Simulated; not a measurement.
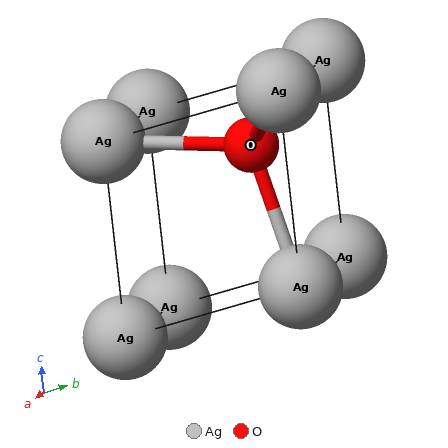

System: AgO, space group F-43m (No. 216). The picture shows the cell.

Structure:
```yaml
crystal:
  lattice:
    - [0.00000, 2.43723, 2.43723]
    - [2.43723, 0.00000, 2.43723]
    - [2.43723, 2.43723, 0.00000]
  atoms:
    - { symbol: Ag, position: [0.00000, 0.00000, 0.00000] }
    - { symbol: O, position: [0.75000, 0.75000, 0.75000] }
```

Calculation: elastic stress-strain coefficients at zero temperature from small strains of the given cell, Voigt order xx yy zz yz xz xy, Cartesian axes of the cell vectors; plane waves with PAW datasets, Γ-centred k mesh. Level: PBEsol, no spin polarisation.

wave cutoff 420 eV; k mesh 14×14×14; occupations Fermi–Dirac; smearing width 0.15 eV; ions relaxed; strain amplitude 0.005.

Predict the stiffness matrix in Voigt order.

Its least eigenvalue is negative (−20.6 GPa), so the crystal is mechanically unstable: C11 is less than C12; C44 is negative.

Stiffness matrix C (GPa), Voigt order:
```tsv
	xx	yy	zz	yz	xz	xy
xx	122.1	142.7	142.7	0.0	0.0	0.0
yy	142.7	122.1	142.7	0.0	0.0	0.0
zz	142.7	142.7	122.1	0.0	0.0	0.0
yz	0.0	0.0	0.0	-13.2	0.0	0.0
xz	0.0	0.0	0.0	0.0	-13.2	0.0
xy	0.0	0.0	0.0	0.0	0.0	-13.2
```

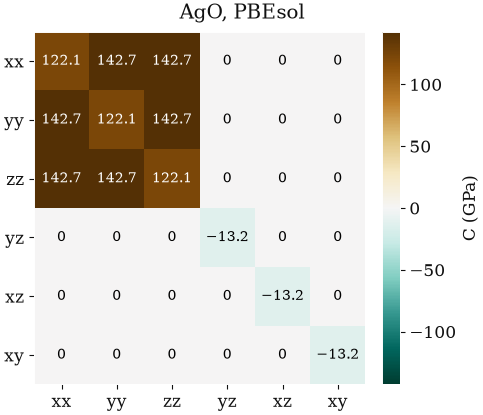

Keep in mind: metal sensitive to the k mesh; no spin polarisation, a magnetic state may lie lower.

The PBEsol elastic-constant run behind this (2 atoms in its input) needed 4.6 min of wall time on one thread of Arm Neoverse V2, with a peak memory of 0.52 GiB. Command: `dft run input.yaml --threads 1 --pin off --max-ram 3072MiB --backend cpu --events-out ev --progress --plain --runs-dir out`. The host was shared with other jobs. The program was a development build.
